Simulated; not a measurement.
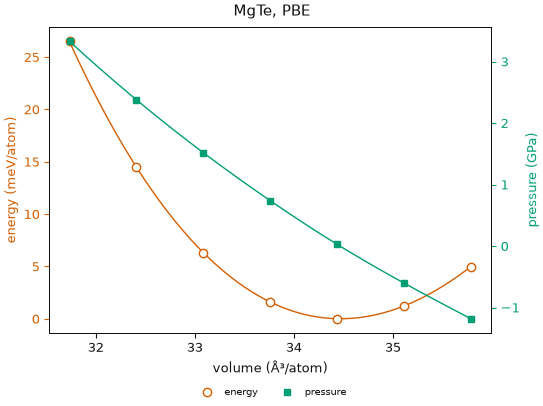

The picture above shows the energy and pressure against volume for MgTe, space group F-43m (No. 216).

Cell as given: a = 4.571 Å, b = 4.571 Å, c = 4.571 Å, α = 60.00°, β = 60.00°, γ = 60.00°; 2 atoms.

Calculation: plane-wave DFT, no spin polarisation; energies at scaled volumes of the given cell, shape and fractions fixed, counted from the fit's minimum, third-order Birch-Murnaghan fit. Level: PBE.

k mesh 7×7×7; occupations Fermi–Dirac; smearing width 0.05 eV; potentials built-in PAW; wave cutoff 420 eV; density cutoff 1680 eV.

> How stiff is the solid, and where is its volume at rest?

A third-order Birch–Murnaghan fit gives V0 = 34.47 Å³/atom, B0 = 33.9 GPa and B′ = 4.2.

> Read off the course of the pressure.

It falls from 3.33 GPa at volume 31.74 Å³/atom to −1.18 GPa at 35.79 Å³/atom, and changes sign near 34.47 Å³/atom.

The computed values:

| volume (Å³/atom) | energy (meV/atom) | pressure (GPa) |
| --- | --- | --- |
| 31.74 | 26.51 | 3.33 |
| 32.41 | 14.51 | 2.38 |
| 33.09 | 6.33 | 1.52 |
| 33.76 | 1.60 | 0.74 |
| 34.44 | 0.01 | 0.03 |
| 35.11 | 1.22 | −0.60 |
| 35.79 | 4.98 | −1.18 |

Run time: the PBE equation of state behind this (2 atoms in its input) needed 10 s of wall time on 2 threads of Arm Neoverse V1. The host was shared, and the program was a development build.
